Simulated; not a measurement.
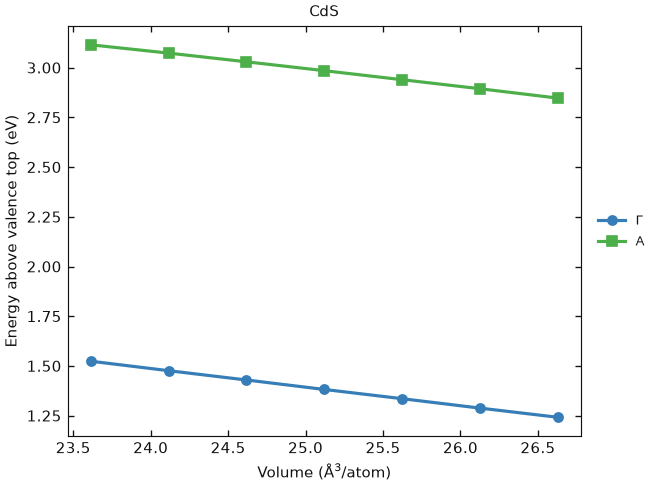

Lowest conduction level at each named k point, counted from the valence-band top at Γ.

System: wurtzite CdS, space group P6_3mc (No. 186), 4 atoms in the cell. The cell is scaled at fixed shape and fractional positions. At 25.12 Å³/atom, a = 4.150 Å, c = 6.737 Å (hexagonal axes). Computed with an electronic-structure code: RPBE with D3(BJ) dispersion, built-in PAW, no spin polarisation, no spin-orbit coupling, 7×7×4 k mesh, 420 eV cutoff.

### How does each level move from 23.61 Å³/atom to 26.63 Å³/atom?

Γ falls by 0.28 eV and A falls by 0.27 eV.

### Which of these conduction levels is lowest, and does that change?

The lowest is the one at Γ, over the whole range, so among these points the gap stays direct.

### What are the deformation potentials dE/d ln V?

Straight lines against ln V have slopes of −2.3 eV at Γ and −2.2 eV at A.

The values:
| volume | Γ (eV) | A (eV) | pressure (GPa) |
| --- | --- | --- | --- |
| 23.61 Å³/atom | 1.52 | 3.12 | −0.9 |
| 24.12 Å³/atom | 1.48 | 3.07 | −2.2 |
| 24.62 Å³/atom | 1.43 | 3.03 | −3.3 |
| 25.12 Å³/atom | 1.38 | 2.99 | −4.4 |
| 25.62 Å³/atom | 1.34 | 2.94 | −5.3 |
| 26.13 Å³/atom | 1.29 | 2.89 | −6.1 |
| 26.63 Å³/atom | 1.24 | 2.85 | −6.9 |

The PAW data sets were made with another functional. LDA, GGA and most meta-GGA functionals understate gaps.

Cost: 7 timed runs behind this (RPBE+D3(BJ) single point; inputs of 4 atoms) took 3.3 to 5.3 s of wall time each (median 3.8 s), on 2 threads of Arm Neoverse V1. Launch command: `dft run input.yaml --threads 2 --pin off --max-ram 5120MiB --backend cpu --events-out ev --progress --plain --runs-dir out`. The hosts were shared, so the times are rough. The program was a development build.
